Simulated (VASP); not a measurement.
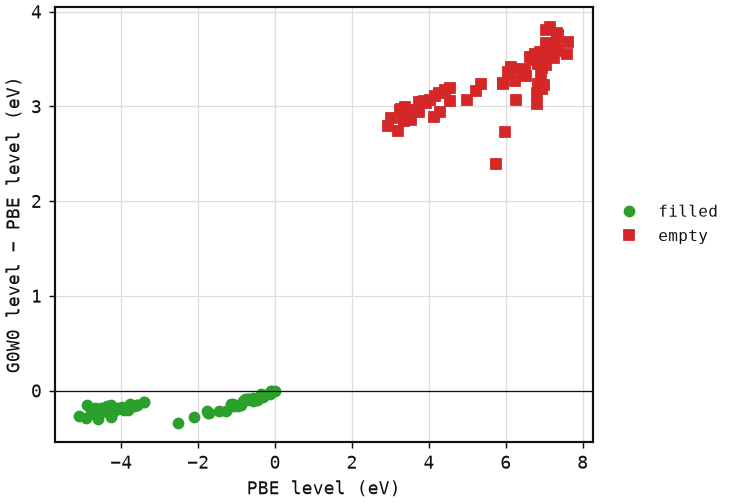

Change of each level from PBE to G0W0 against its PBE energy, both sets counted from their own valence top.

System: CaO2, space group I4/mmm (No. 139), 3 atoms in the primitive cell; a = 3.280 Å, c = 6.715 Å (tetragonal axes). Starting point: PBE, VASP PAW PBE potentials, release 64 (Ca_sv_GW, O_GW), no spin polarisation, no spin-orbit coupling, 5×5×5 k mesh, 500 eV cutoff, Gaussian smearing of 0.01 eV (VASP 6.6.1). Many-body step: G0W0 with cutoff of the response function 150 eV, frequency points 48, empty bands 150 and GW iterations 1.

**By how much does the gap open?**

Over the k points that were corrected, the smallest gap goes from 2.95 eV in PBE ((−0.40, 0.40, 0.40) to (−0.40, −0.40, 0.40)) to 5.74 eV in G0W0 ((−0.40, 0.40, 0.40) to (−0.40, −0.40, 0.40)), a change of +2.79 eV (+95 %).

**What are the quasiparticle weights at the band edges?**

The quasiparticle weight (renormalisation factor) lies between 0.74 and 0.82 for the top filled and first empty levels.

**Is the correction a rigid shift of the empty levels?**

Counted from the valence top, the lowest empty level moves by +2.79 eV at (−0.40, −0.40, 0.40), +2.84 eV at (−0.40, 0.40, 0.40) and +2.94 eV at Γ; over the 18 points that were corrected the shifts run from +2.79 to +3.18 eV: a spread of 0.39 eV on a mean of 2.98 eV, so one scissor shift describes this level only roughly. The top filled level also moves against the valence top, by −0.15 eV at Γ.

```csv
k point,PBE direct gap (eV),G0W0 direct gap (eV)
"(−0.40, −0.40, 0.40)",3.06,5.85
"(−0.40, 0.40, 0.40)",3.36,6.20
Γ,4.88,7.97
```

The k mesh is coarse (spacing up to 0.54 Å⁻¹), so the values aren't converged. Bands, screening cutoff and mesh are small and nothing is extrapolated, so the quasiparticle values aren't converged. An odd mesh through Γ misses points on the zone boundary, where band edges often lie. The cell comes from a database of computed structures, and whether it is the stable form of this composition wasn't checked.

The VASP run behind this (3 atoms in its input) took 21 min of wall time on one MPI rank of Intel Xeon Platinum 8259CL (Skylake/Cascade Lake). The command was `mpirun -np 1 vasp_std > vasp.out`. The host was shared with other jobs, which can slow a run.
